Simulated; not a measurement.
# Run report: GeAs, geometry relaxation

The run: geometry relaxation of GeAs (I4mm, 2 atoms in the cell). Method and program: DFT PBE, scalar-relativistic, plane waves, PAW, no spin polarisation.

The structure derives from an entry of the Crystallography Open Database. Figures and captions count atoms from 1; the log counts them from 0 in places.

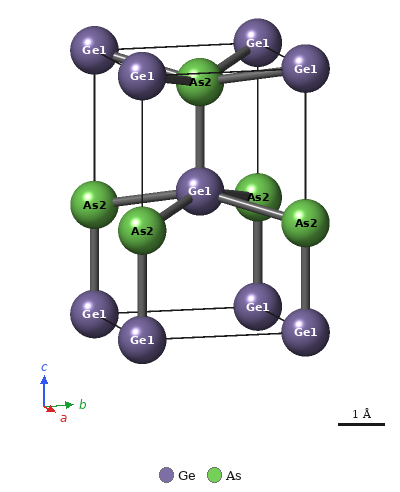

Fig. 1: The starting structure (ball-and-stick view of the cell 2 times as large as that of the calculation, set on its symmetry axes, seen slightly off an axis; atoms are numbered from 1 in the order of the input). Near neighbours in the crystal (not all of them lie inside the picture): Ge has 5 As at 2.42 to 2.68 Å; As has 5 Ge at 2.42 to 2.68 Å.

Input file:
```yaml
crystal:
  lattice:
    - [-1.8636711417, 1.8636711417, 2.9256877788]
    - [1.8636711417, -1.8636711417, 2.9256877788]
    - [1.8636711417, 1.8636711417, -2.9256877788]
  atoms:
    - { symbol: Ge, position: [0.0, 0.0, 0.0] }
    - { symbol: As, position: [0.414, 0.414, 0.0] }
basis:
  ecutwfc: 420
  ecutrho_ratio: 4
kpoints:
  mp_grid: { grid: [12, 12, 12] }
hamiltonian:
  xc: pbe
scf:
  occupations: { method: gaussian, width: 0.05 }
output:
  forces: true
  stress: true
  eigenvalues: true
relax:
  f_tol: 0.01
  max_steps: 60
  cell: { stress_tol: 0.04 }
```

Launched with:
```bash
dft run input.yaml --threads 8 --pin off --max-ram 15360MiB --backend cpu --events-out ev --progress --plain --runs-dir out
```

What the program printed:
```
Engine: dft, x86_64-unknown-linux-gnu
Pseudopotentials: kind: paw
Pseudopotential: Ge, paw, valence charge 14, recommended cutoff 420 eV (normal), Ge.paw
Pseudopotential: As, paw, valence charge 15, recommended cutoff 420 eV (normal), As.paw
Functional definition: PBE
  parameter kappa = 0.804
  parameter beta = 0.06672455060314922
  exchange = pbe_x(kappa = kappa, mu = beta*pi^2/3)
  correlation = pbe_c(beta = beta)
Crystal: 2 atoms, lattice volume = 40.647 Å³
Basis set: ecut = 420 eV, 797 PW (Γ), exchange–correlation on 54×54×54 points (8 copies of the dense FFT grid, shifted against one another)
Bands: 19, of which v1, the nominal top of the filled ones, is band 15 counted from 1 (14 counted from 0)
Symmetry: 8 space group operations
Space group: I4mm (ITA 107), of the structure as read, at distance tolerance 3.4e-5 Å
k-points: 163 of 1728 (time reversal used)
Non-local potential: Ge, projectors of the file, l = 0: 2, l = 1: 2, l = 2: 3, l = 3: 1
Non-local potential: As, projectors of the file, l = 0: 2, l = 1: 2, l = 2: 3, l = 3: 1
PAW form: soft (Blöchl's): semilocal exchange-correlation on the pseudo side does not see the compensation charge
PAW one-centre angular grid: Ge, 590 points (default); XC on 64 Gauss nodes
PAW one-centre angular grid: As, 590 points (default); XC on 64 Gauss nodes
Initial density: superposition of atomic densities (neutral atoms: chi_scale 0, normalization atom), corrected by the library's trained network
Initial wavefunctions: pseudopotential atomic-orbital guess
Functional: x = pbe(κ = 0.804, μ = 0.2195149727645171), c = pbe(β = 0.06672455060314922)
SCF iter   1: F=—  HF=-9150.979324 eV  |F-HF|=—  |Δ(HF+E_count)|=         —  Δρ=1.11e-3  dr2=3.29e-4  ethr=1.77e-3  ⟨swp⟩=5.8  Hψ=14860  notcnv=0
preconditioner: auto → Kerker (q_TF=auto, 2.579 Å⁻¹)  [metal: Δε(μ)=0.019 eV  Ē_g=20.582 eV  σ=0.050 eV  W_gap=0.21  n_scr=14 (ndim 8)  ℏωp=25.4 eV  f_vac=0.000  D(μ)=0.92/eV (n_scr^D=8)]
SCF iter   2: F=—  HF=-9150.979041 eV  |F-HF|=—  |Δ(HF+E_count)|=   2.84e-4  Δρ=7.17e-4  dr2=1.70e-4  ethr=1.13e-6  ⟨swp⟩=2.0  Hψ=5373  notcnv=0
SCF iter   3: F=—  HF=-9150.979119 eV  |F-HF|=—  |Δ(HF+E_count)|=   7.84e-5  Δρ=3.36e-4  dr2=4.41e-5  ethr=5.87e-7  ⟨swp⟩=2.0  Hψ=4585  notcnv=0
SCF iter   4: F=—  HF=-9150.979142 eV  |F-HF|=—  |Δ(HF+E_count)|=   2.25e-5  Δρ=1.45e-4  dr2=4.63e-6  ethr=1.52e-7  ⟨swp⟩=2.0  Hψ=3773  notcnv=0
SCF iter   5: F=—  HF=-9150.979140 eV  |F-HF|=—  |Δ(HF+E_count)|=   1.99e-6  Δρ=4.46e-5  dr2=6.04e-7  ethr=1.60e-8  ⟨swp⟩=2.0  Hψ=4513  notcnv=0
SCF iter   6: F=—  HF=-9150.979140 eV  |F-HF|=—  |Δ(HF+E_count)|=   3.12e-7  Δρ=8.67e-6  dr2=4.66e-8  ethr=3.45e-10  ⟨swp⟩=3.6  Hψ=12640  notcnv=0
SCF iter   7: F=-9150.979140 eV  HF=-9150.979140 eV  |F-HF|=5.84e-9  |Δ(HF+E_count)|=   6.44e-8  Δρ=5.06e-6  dr2=6.81e-9  ethr=1.61e-10  ⟨swp⟩=4.0  Hψ=10915  notcnv=0
SCF 1 converged in 7 iterations: F = -9150.979140 eV  dr2 = 6.81e-9
  greatest PAW one-centre occupation: 0.999 electrons in one spin orbital (limit 2), on the As atom at site 1 (counted from 0), in its partial waves of l = 2
relax step   1: F+E_penalty+E_count = -9150.97913985 eV  Δ(F+E_penalty+E_count) = +0.000e0 eV  max|allowed force component| = 6.675e-1 eV/Å  Δτ_max = 0.0000 Å  P = +2.722 GPa  Ω = 40.647 Å³  (7 SCF iters, dr2 threshold 1.00e-7 eV, accepted)
Crystal: 2 atoms, lattice volume = 41.820 Å³
Basis set: ecut = 420 eV, 815 PW (Γ), exchange–correlation on 54×54×54 points (8 copies of the dense FFT grid, shifted against one another)
Initial density: handed on by an earlier stage of this run
Initial wavefunctions: those handed on with the density
iter 1 solved again at ethr=3.53e-6 eV; its pass at ethr=3.10e-3 eV (dr2=1.02e-3 eV) is discarded
SCF iter   1: F=—  HF=-9151.012946 eV  |F-HF|=—  |Δ(HF+E_count)|=         —  Δρ=1.86e-3  dr2=1.08e-3  ethr=3.53e-6  ⟨swp⟩=2.1  Hψ=18856  notcnv=0
preconditioner: auto → Kerker (q_TF=auto, 2.567 Å⁻¹)  [metal: Δε(μ)=0.028 eV  Ē_g=20.437 eV  σ=0.050 eV  W_gap=0.31  n_scr=14 (ndim 8)  ℏωp=25.0 eV  f_vac=0.000  D(μ)=0.96/eV (n_scr^D=8)]
SCF iter   2: F=—  HF=-9151.012956 eV  |F-HF|=—  |Δ(HF+E_count)|=   1.04e-5  Δρ=1.18e-3  dr2=4.92e-4  ethr=3.53e-6  ⟨swp⟩=1.0  Hψ=3097  notcnv=0
SCF iter   3: F=—  HF=-9151.012950 eV  |F-HF|=—  |Δ(HF+E_count)|=   6.90e-6  Δρ=1.93e-4  dr2=1.93e-5  ethr=1.70e-6  ⟨swp⟩=2.2  Hψ=3782  notcnv=0
SCF iter   4: F=—  HF=-9151.012955 eV  |F-HF|=—  |Δ(HF+E_count)|=   5.69e-6  Δρ=1.07e-4  dr2=5.43e-6  ethr=6.66e-8  ⟨swp⟩=2.0  Hψ=5462  notcnv=0
SCF iter   5: F=—  HF=-9151.012958 eV  |F-HF|=—  |Δ(HF+E_count)|=   2.77e-6  Δρ=4.19e-5  dr2=1.01e-6  ethr=1.87e-8  ⟨swp⟩=2.0  Hψ=4613  notcnv=0
SCF iter   6: F=-9151.012959 eV  HF=-9151.012959 eV  |F-HF|=5.64e-8  |Δ(HF+E_count)|=   7.58e-7  Δρ=1.08e-5  dr2=5.91e-8  ethr=6.90e-10  ⟨swp⟩=5.0  Hψ=13893  notcnv=0
SCF 2 converged in 6 iterations: F = -9151.012959 eV  dr2 = 5.91e-8
relax step   2: F+E_penalty+E_count = -9151.01295867 eV  Δ(F+E_penalty+E_count) = -3.382e-2 eV  max|allowed force component| = 1.341e-1 eV/Å  Δτ_max = 0.0119 Å  P = +0.289 GPa  Ω = 41.820 Å³  energy of the carried Pulay correction = -1.998e-4 eV  (6 SCF iters, dr2 threshold 2.00e-7 eV, accepted)
Crystal: 2 atoms, lattice volume = 41.879 Å³
iter 1 solved again at ethr=1.83e-7 eV; its pass at ethr=3.10e-3 eV (dr2=5.31e-5 eV) is discarded
SCF iter   1: F=—  HF=-9151.014424 eV  |F-HF|=—  |Δ(HF+E_count)|=         —  Δρ=4.97e-4  dr2=6.15e-5  ethr=1.83e-7  ⟨swp⟩=2.2  Hψ=17382  notcnv=0
preconditioner: auto → Kerker (q_TF=auto, 2.566 Å⁻¹)  [metal: Δε(μ)=0.028 eV  Ē_g=20.436 eV  σ=0.050 eV  W_gap=0.31  n_scr=14 (ndim 8)  ℏωp=25.0 eV  f_vac=0.000  D(μ)=0.95/eV (n_scr^D=8)]
SCF iter   2: F=—  HF=-9151.014426 eV  |F-HF|=—  |Δ(HF+E_count)|=   1.65e-6  Δρ=2.99e-4  dr2=2.56e-5  ethr=1.83e-7  ⟨swp⟩=1.0  Hψ=3097  notcnv=0
SCF iter   3: F=—  HF=-9151.014423 eV  |F-HF|=—  |Δ(HF+E_count)|=   2.57e-6  Δρ=3.86e-5  dr2=7.29e-7  ethr=8.82e-8  ⟨swp⟩=1.9  Hψ=3794  notcnv=0
SCF iter   4: F=-9151.014423 eV  HF=-9151.014423 eV  |F-HF|=3.69e-8  |Δ(HF+E_count)|=   1.30e-7  Δρ=1.35e-5  dr2=7.04e-8  ethr=6.90e-10  ⟨swp⟩=5.0  Hψ=13969  notcnv=0
SCF 3 converged in 4 iterations: F = -9151.014423 eV  dr2 = 7.04e-8
relax step   3: F+E_penalty+E_count = -9151.01442317 eV  Δ(F+E_penalty+E_count) = -1.465e-3 eV  max|allowed force component| = 1.726e-2 eV/Å  Δτ_max = 0.0053 Å  P = +0.107 GPa  Ω = 41.879 Å³  energy of the carried Pulay correction = -2.098e-4 eV  (4 SCF iters, dr2 threshold 2.00e-7 eV, accepted)
Crystal: 2 atoms, lattice volume = 41.947 Å³
iter 1 solved again at ethr=8.17e-9 eV; its pass at ethr=3.10e-3 eV (dr2=2.37e-6 eV) is discarded
SCF iter   1: F=—  HF=-9151.014449 eV  |F-HF|=—  |Δ(HF+E_count)|=         —  Δρ=8.08e-5  dr2=2.46e-6  ethr=8.17e-9  ⟨swp⟩=2.7  Hψ=17914  notcnv=0
preconditioner: auto → Kerker (q_TF=auto, 2.566 Å⁻¹)  [metal: Δε(μ)=0.027 eV  Ē_g=20.430 eV  σ=0.050 eV  W_gap=0.30  n_scr=14 (ndim 8)  ℏωp=25.0 eV  f_vac=0.000  D(μ)=0.96/eV (n_scr^D=8)]
SCF iter   2: F=—  HF=-9151.014453 eV  |F-HF|=—  |Δ(HF+E_count)|=   4.37e-6  Δρ=5.40e-5  dr2=1.23e-6  ethr=8.17e-9  ⟨swp⟩=1.0  Hψ=3097  notcnv=0
SCF iter   3: F=-9151.014453 eV  HF=-9151.014453 eV  |F-HF|=7.99e-9  |Δ(HF+E_count)|=   1.33e-7  Δρ=1.03e-5  dr2=5.68e-8  ethr=4.23e-10  ⟨swp⟩=3.1  Hψ=11768  notcnv=0
SCF 4 converged in 3 iterations: F = -9151.014453 eV  dr2 = 5.68e-8
relax step   4: F+E_penalty+E_count = -9151.01445348 eV  Δ(F+E_penalty+E_count) = -3.030e-5 eV  max|allowed force component| = 6.742e-4 eV/Å  Δτ_max = 0.0004 Å  P = -0.006 GPa  Ω = 41.947 Å³  energy of the carried Pulay correction = -2.211e-4 eV  (3 SCF iters, dr2 threshold 1.23e-7 eV, accepted)
Initial wavefunctions: pseudopotential atomic-orbital guess (no wavefunctions were taken with the density)
iter 1 solved again at ethr=1.06e-7 eV; its pass at ethr=3.10e-3 eV (dr2=3.08e-5 eV) is discarded
SCF iter   1: F=—  HF=-9151.011071 eV  |F-HF|=—  |Δ(HF+E_count)|=         —  Δρ=8.98e-4  dr2=7.52e-6  ethr=1.06e-7  ⟨swp⟩=2.9  Hψ=21464  notcnv=0
preconditioner: auto → Kerker (q_TF=auto, 2.566 Å⁻¹)  [metal: Δε(μ)=0.027 eV  Ē_g=20.431 eV  σ=0.050 eV  W_gap=0.30  n_scr=14 (ndim 8)  ℏωp=25.0 eV  f_vac=0.000  D(μ)=0.95/eV (n_scr^D=8)]
SCF iter   2: F=—  HF=-9151.013774 eV  |F-HF|=—  |Δ(HF+E_count)|=   2.70e-3  Δρ=4.56e-4  dr2=1.88e-6  ethr=2.59e-8  ⟨swp⟩=2.0  Hψ=3800  notcnv=0
SCF iter   3: F=—  HF=-9151.014686 eV  |F-HF|=—  |Δ(HF+E_count)|=   9.13e-4  Δρ=2.21e-5  dr2=3.61e-8  ethr=6.48e-9  ⟨swp⟩=2.0  Hψ=3781  notcnv=0
SCF iter   4: F=—  HF=-9151.014688 eV  |F-HF|=—  |Δ(HF+E_count)|=   1.91e-6  Δρ=4.53e-6  dr2=1.28e-8  ethr=1.25e-10  ⟨swp⟩=2.0  Hψ=5461  notcnv=0
SCF iter   5: F=—  HF=-9151.014688 eV  |F-HF|=—  |Δ(HF+E_count)|=   1.77e-9  Δρ=2.73e-6  dr2=5.15e-9  ethr=4.43e-11  ⟨swp⟩=2.0  Hψ=5381  notcnv=0
SCF iter   6: F=—  HF=-9151.014688 eV  |F-HF|=—  |Δ(HF+E_count)|=   2.90e-9  Δρ=2.55e-7  dr2=1.39e-11  ethr=1.78e-11  ⟨swp⟩=2.0  Hψ=3837  notcnv=0
SCF iter   7: F=-9151.014688 eV  HF=-9151.014688 eV  |F-HF|=7.28e-12  |Δ(HF+E_count)|=  2.18e-11  Δρ=2.25e-7  dr2=1.16e-11  ethr=1.00e-12  ⟨swp⟩=5.0  Hψ=12550  notcnv=0
SCF 5 converged in 7 iterations: F = -9151.014688 eV  dr2 = 1.16e-11
relax step   5: F+E_penalty+E_count = -9151.01468832 eV  Δ(F+E_penalty+E_count) = -2.348e-4 eV  max|allowed force component| = 5.028e-4 eV/Å  Δτ_max = 0.0000 Å  P = -0.003 GPa  Ω = 41.947 Å³  stress off target by 1.27e-2 GPa  SCF on the basis re-selected at this cell (its energy is not comparable with the rows above)  (7 SCF iters)
```

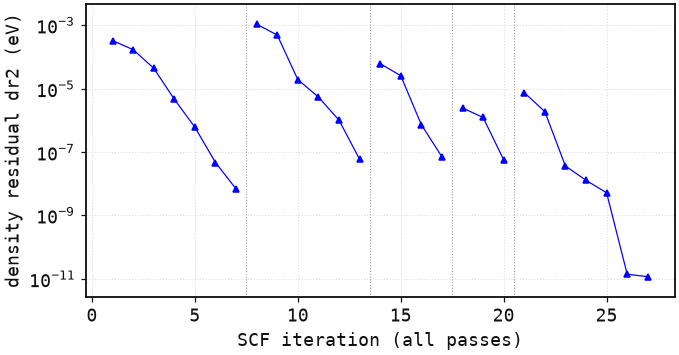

Fig. 2: Convergence of the self-consistent field: density residual dr2 against the SCF iteration. The dotted lines part the SCF passes of the relaxation: geometry steps, rejected trials and re-solves on a re-selected basis. The 5 passes take 3 to 7 iterations each, 27 in all.

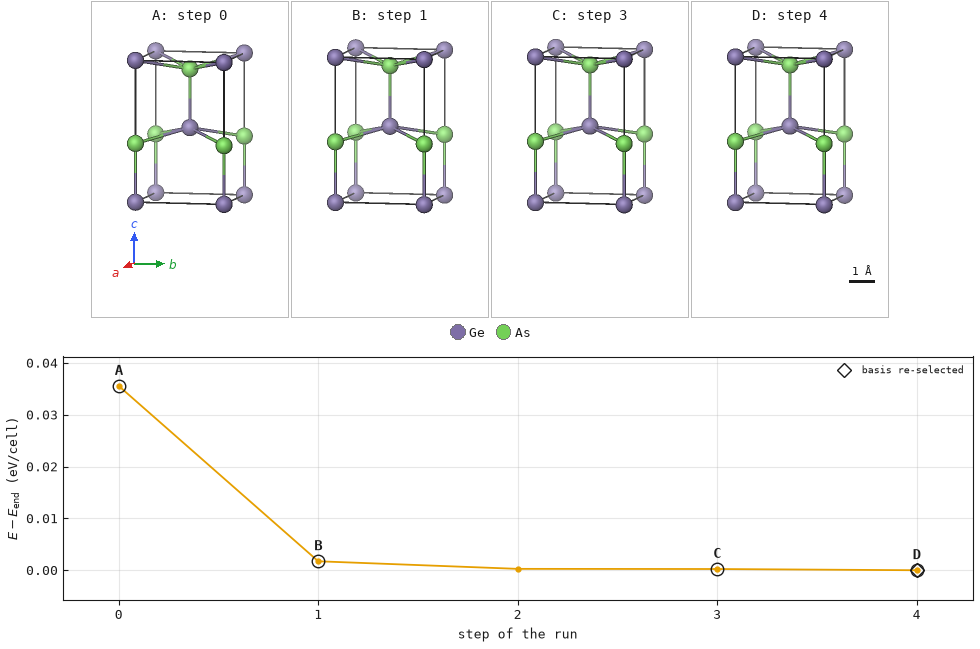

Fig. 3: Frames of the relaxation (ball-and-stick view of the cell 2 times as large as that of the calculation, set on its symmetry axes, seen slightly off an axis) above the curves, on which the letters mark them (the first geometry is step 0 here and step 1 in the log).

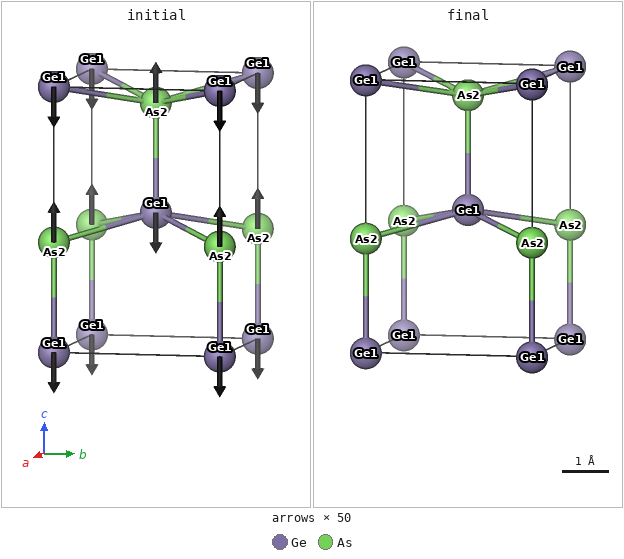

Fig. 4: Before (left) and after (right) the relaxation, at one scale (ball-and-stick view of the cell 2 times as large as that of the calculation, set on its symmetry axes, seen slightly off an axis). The black arrows give the displacements (without the part carried along by the change of the cell), magnified 50 times. The energy falls by 35.3 meV per cell of the calculation in 3 geometry steps. The largest force component goes from 0.67 to 0.0005 eV/Å. Pressure: 2.72 GPa at the start and 0.00 GPa at the end. The largest moves relative to the cell, 0.018 Å, are those of Ge1 and As2. By element the largest moves are As 0.018 Å, Ge 0.018 Å. Cell: a = b 3.727 → 3.735 Å (+0.2 %), c 5.851 → 6.012 Å (+2.8 %). Volume +3.2 %. Among the contacts that change: Ge1–As2 2.422 → 2.525 Å. The space group stays I4mm (No. 107). A last SCF at the same geometry on a re-selected plane-wave basis shifts the energy by −0.2 meV per cell of the calculation. (Atoms are counted from 1 in the order of the input.)

```
basis re-selected at this cell: Δ(F+E_penalty+E_count) = -2.348e-4 eV, ΔP = +0.003 GPa vs the last step (what re-selecting the basis moved, of the pressure what is left beyond the Pulay correction that the steps carried, after the strain that the cell walked since its last selection, with what the two solves' SCF thresholds leave and, on support functions, any second-order correction that the steps lacked; it is no measure of the basis error at this ecutwfc). This SCF's stress stands 1.27e-2 GPa from its target on what of the cell is left free (relax.cell.stress_tol is 4.00e-2 GPa) and its largest allowed force component is 5.03e-4 eV/Å (relax.f_tol is 1.00e-2 eV/Å): within both
SCF converged after 7 iterations
Free energy (F): -9151.014688 eV
Harris-Foulkes:  -9151.014688 eV  (|F-HF|=7.28e-12)
Internal energy: -9151.013494 eV  (E = F + TS)
E sigma→0 (E₀):  -9151.014091 eV
Entropy (-TS):   -0.001195 eV (-0.597 meV/atom)
Fermi energy:    10.041572 eV
--- Per-component energies (eV) ---
  E_band       = -363.533197
  E_kinetic    = 212.958640
  E_local      = -3930.431395  (includes V_loc(G=0)·N_el)
  E_nonlocal   = -254.057993
  E_hartree    = 1914.134414
  E_xc         = -154.515448
  E_vxc        = -143.447653  (∫ρ·V_xc dr)
  E_paw        = -3852.865516  (= ΣΔE_a)
  E_vpaw       = -76.824125  (= ΣTr[D̂ρ^β])
  E_aug_tail   = 0.000294  (compensation charges beyond the density's cutoff)
  E_ewald      = -3086.236489
  E_smearing   = -0.001195  (= −TS)
  E_closure    = 0.000000  (closes the sum)
  Σ components = -9151.014688   (vs F -9151.014688, Δ=0.00e0)
--- Forces (eV/Å), atoms counted from 1 ---
  atom   1  Ge    -0.00000000     0.00000000    -0.00050284
  atom   2  As     0.00000000     0.00000000     0.00050281
  max |Σ_I F_I| component: 3.06e-8 eV/Å
--- Stress (GPa, compression-positive) ---
       -0.010573       0.000000      -0.000000
        0.000000      -0.010573      -0.000000
       -0.000000      -0.000000       0.012672
  P = ⅓ Tr σ = -0.0028 GPa (-0.028 kbar)
--- Band table (eV; the first three rows and the last of 163) ---
  k-point 0: bands = ["-25.6260", "-25.6232", "-25.6003", "-25.6003", "-25.5998", "-14.6569", "-14.6556", "-14.6505", "-14.6401", "-14.6401", "-3.7013", "7.1676", "8.9460", "8.9460", "9.3829", "13.3565", "14.6263", "14.6263", "15.9476"]
  k-point 1: bands = ["-25.6261", "-25.6229", "-25.6003", "-25.6002", "-25.5997", "-14.6578", "-14.6546", "-14.6502", "-14.6404", "-14.6397", "-3.5694", "6.2590", "8.6359", "9.0938", "10.1168", "13.4543", "14.1687", "14.3619", "16.5422"]
  k-point 2: bands = ["-25.6263", "-25.6220", "-25.6005", "-25.6000", "-25.5994", "-14.6606", "-14.6518", "-14.6491", "-14.6412", "-14.6386", "-3.1789", "5.0708", "7.9417", "8.4101", "11.6736", "12.6248", "13.7516", "13.9347", "17.2065"]
  k-point 162: bands = ["-25.6254", "-25.6237", "-25.6002", "-25.5986", "-25.5986", "-14.6599", "-14.6578", "-14.6549", "-14.6332", "-14.6332", "-1.4531", "2.2139", "6.5348", "7.1481", "7.1481", "13.3916", "18.1311", "18.1311", "18.9414"]
--- Relaxed structure (4 steps of the walk, 4 accepted, 1 SCFs on fresh bases) ---
  F+E_penalty+E_count = -9151.01468832 eV   max|allowed force component| = 5.028e-4 eV/Å   (the final SCF, on the basis selected at the relaxed cell)
  cell:  # Å, volume = 41.9466 Å³
    - [-1.8677130948283858, 1.8677130948283858, 3.0061896274757705]
    - [1.8677130948283858, -1.8677130948283858, 3.0061896274757705]
    - [1.8677130948283858, 1.8677130948283858, -3.0061896274757705]
  atoms:
    - { symbol: Ge, position: [-0.0030191711594261747, -0.0030191711594261747, 2.4300494047746563e-34] }
    - { symbol: As, position: [0.4170191711594261, 0.4170191711594261, -4.3381833373035096e-33] }
```

Trajectory as extended XYZ (Å, eV, eV/Å), 5 frames, from step=1 to step=5:
```
2
Lattice="-1.8637 1.8637 2.9257 1.8637 -1.8637 2.9257 1.8637 1.8637 -2.9257" Properties=species:S:1:pos:R:3:forces:R:3 step=1 energy=-9150.97914 pressure_GPa=2.72
Ge    0.0000    0.0000    0.0000    0.0000   0.0000  -0.6675
As    0.0000    0.0000    2.4225    0.0000   0.0000   0.6675
2
Lattice="-1.8688 1.8688 2.9935 1.8688 -1.8688 2.9935 1.8688 1.8688 -2.9935" Properties=species:S:1:pos:R:3:forces:R:3 step=2 energy=-9151.01296 pressure_GPa=0.29
Ge    0.0000    0.0000   -0.0122    0.0000   0.0000  -0.1341
As    0.0000    0.0000    2.4908    0.0000   0.0000   0.1341
2
Lattice="-1.8672 1.8672 3.0030 1.8672 -1.8672 3.0030 1.8672 1.8672 -3.0030" Properties=species:S:1:pos:R:3:forces:R:3 step=3 energy=-9151.01442 pressure_GPa=0.11
Ge    0.0000    0.0000   -0.0177    0.0000   0.0000  -0.0173
As    0.0000    0.0000    2.5042    0.0000   0.0000   0.0173
2
Lattice="-1.8677 1.8677 3.0062 1.8677 -1.8677 3.0062 1.8677 1.8677 -3.0062" Properties=species:S:1:pos:R:3:forces:R:3 step=4 energy=-9151.01445 pressure_GPa=-0.01
Ge    0.0000    0.0000   -0.0182    0.0000   0.0000  -0.0007
As    0.0000    0.0000    2.5073    0.0000   0.0000   0.0007
2
Lattice="-1.8677 1.8677 3.0062 1.8677 -1.8677 3.0062 1.8677 1.8677 -3.0062" Properties=species:S:1:pos:R:3:forces:R:3 step=5 energy=-9151.01469 pressure_GPa=-0.00
Ge    0.0000    0.0000   -0.0182    0.0000   0.0000  -0.0005
As    0.0000    0.0000    2.5073    0.0000   0.0000   0.0005
```

Summary:

```tsv
quantity	value
outcome	converged
space group (tolerance 0.01 Å)	I4mm (107)
electrons treated	29
free energy	−9151.0147 eV
Fermi energy	10.042 eV
gap on the k-point mesh	none (metallic)
pressure	0.00 GPa
final volume	41.95 Å³
largest force (length of the vector) at the end	0.001 eV/Å
final cell	a = 4.002 Å, b = 4.002 Å, c = 4.002 Å, α = 124.36°, β = 124.36°, γ = 82.61°
hardware	8 threads of Intel Xeon (Sapphire Rapids), 32 GiB of memory available, shared host
wall time	5.7 s (CPU time 41 s)
peak memory	0.61 GiB
```
